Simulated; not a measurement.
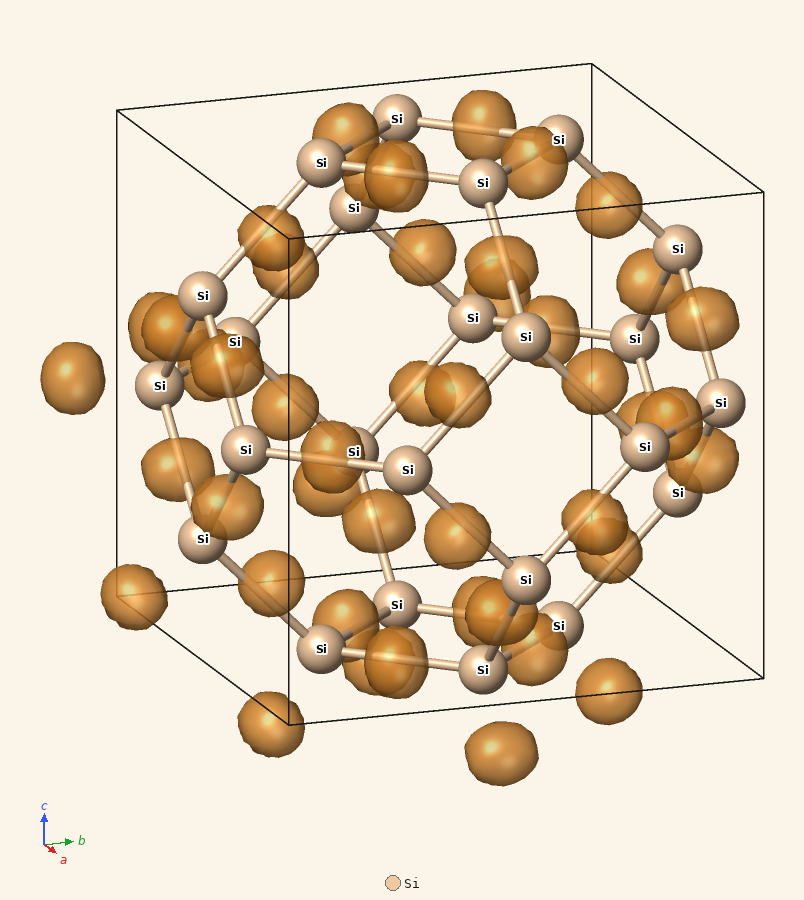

Figure. Si. Isosurface of the ELF at 0.9 (orange), seen slightly off an axis. Core shells and regions of very low density are left out. Sticks mark near contacts.

Space group Im-3m; a cell that goes back to a database of computed crystals (as listed there, or changed since), not necessarily the ambient phase; computed pressure about 11 GPa in this cell.

Computed with Kohn-Sham DFT of a periodic cell, LDA, JTH PAW.

### Where are the electrons localised?

The surface consists of 24 regions between bonded Si–Si atoms (shared pairs), counted in one cell of 12 atoms. Regions shared between cells count once. Profiles from the grid: Si–Si (2.26 Å): the ELF peaks at about 0.95 between the atoms; localised, covalent bonding.

Cost: the run behind this (6 atoms in its input) took 1.9 s of wall time on 2 threads of Arm Neoverse V1, with a peak memory of 0.33 GiB. The host was shared, and the program was a development build.
